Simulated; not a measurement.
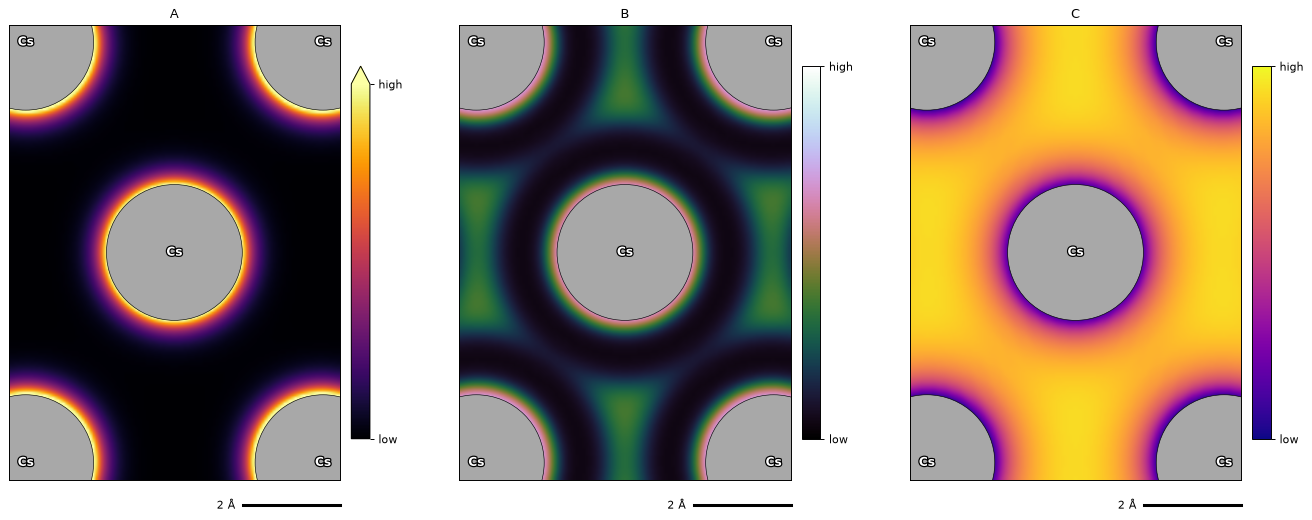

Cs: 3 fields on the (110) plane of the conventional cell, with unlabelled colour scales. Grey discs cover the atomic cores.

Space group Im-3m; a cell that goes back to a database of computed crystals (as listed there, or changed since), not necessarily the ambient phase.

All numbers below come from Kohn-Sham DFT of a periodic cell, PBE, built-in PAW.

```
CELL_PARAMETERS angstrom
6.12920 0.00000 0.00000
0.00000 6.12920 0.00000
0.00000 0.00000 6.12920
ATOMIC_POSITIONS crystal
Cs 0.00000 0.00000 0.00000
Cs 0.50000 0.50000 0.50000
```

The panels show electron localisation function, electrostatic potential energy of an electron and valence pseudo-density in some order. Assign them.

Panel A: valence pseudo-density. Panel B: electron localisation function. Panel C: electrostatic potential energy of an electron (low next to the atoms, rising into the space between them). From the grid: Cs–Cs (5.31 Å): ρ at the midpoint is about 0.01 e/Å³; the ELF is about 0.10 at the midpoint; no shared electron pair shows on this line.

Timing: a run of the PBE single point behind this took 1.6 s on one thread of Intel Xeon at 2.3 GHz, with a peak memory of 0.35 GiB. The command was `dft run input.yaml --threads 1 --pin off --max-ram 3584MiB --backend cpu --events-out ev --progress --plain --runs-dir out`. The host was shared with other jobs. The program was a development build.
